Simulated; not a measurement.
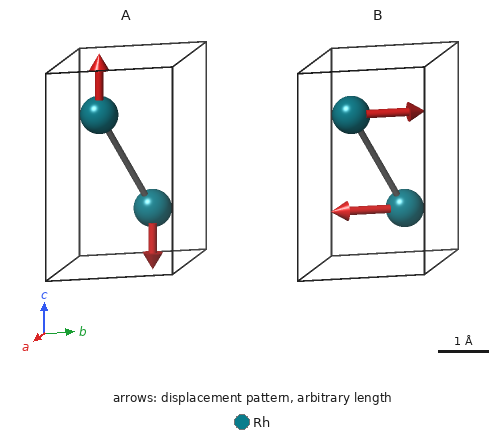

Modes of crystalline Rh at 0.98 times its rest volume, space group P6₃/mmc (No. 194), at the zone centre (one member of each degenerate set). The red arrows give the relative displacements of the atoms. The picture is a ball-and-stick view of the cell of the calculation, seen slightly off an axis.

Method: DFT LDA, scalar-relativistic, plane waves, PAW.

The frequencies depend somewhat on the k-mesh and the smearing.

Give the symmetry species and the selection rules of each.

A is B₁g, silent by symmetry (neither infrared- nor Raman-active) (271 cm⁻¹). B is E₂g, Raman-active by symmetry (162 cm⁻¹). The crystal has a centre of inversion, so no mode is both. In a metal the free carriers screen the infrared response.

Cost: the LDA phonon run behind this needed 37 s of wall time on one thread of Intel Xeon 6975P-C (Granite Rapids), with a peak memory of 1.1 GiB. The host was shared, so the time is rough. The program was a development build.
